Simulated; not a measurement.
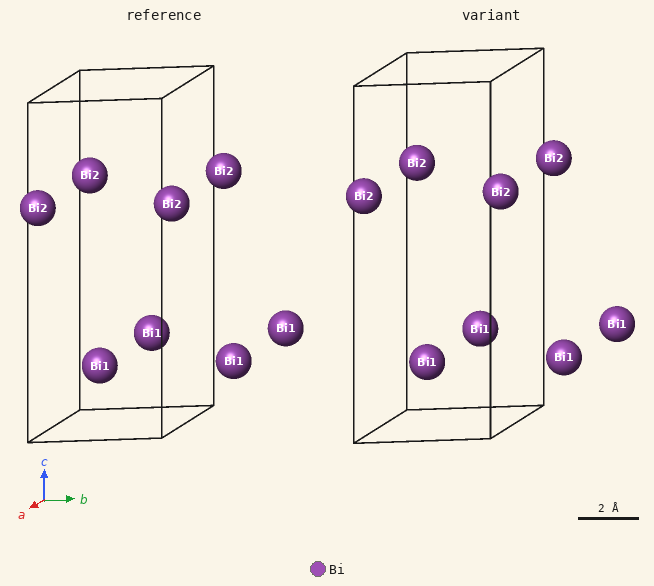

Left: a symmetric starting cell of Bi. Right: the same structure after one change, at the same scale. Style: ball-and-stick. Shown: the cell of the calculation, repeated 2 × 2 × 1 with one cell outlined, slightly off an axis.

These are results of an electronic-structure code, DFT PBEsol, scalar-relativistic, plane waves, PAW, not measurements. Settings: plane-wave cutoff 420 eV; k-point mesh 12 × 12 × 4; occupations gaussian; smearing width 0.1 eV; no spin polarisation.

Q: Which change leads from the left to the right?

A: The cell is strained by +5.1 % along c and +2.1 % across it (volume +9.7 %), the atoms keeping their fractional coordinates. No relaxation follows. The starting cell wasn't computed here and needn't be at equilibrium, so the pressure needn't be due to the change alone.

Q: What does the change do?

A: The pressure is −3.0 GPa (not all of it need come from the change, since the unchanged cell can be under pressure at this level too). The principal stresses (compression positive) are −0.2 GPa along c and −4.4 GPa across it. All forces vanish by symmetry. The space group stays P6_3/mmc (No. 194).

Cost: the PBEsol single point behind this (2 atoms in its input) took 27 s (wall time) on one thread (processor not recorded). Command: `dft run input.yaml --threads 1 --pin off --max-ram 1331MiB --backend cpu --events-out ev --progress --plain --runs-dir out`. The program was a development build.
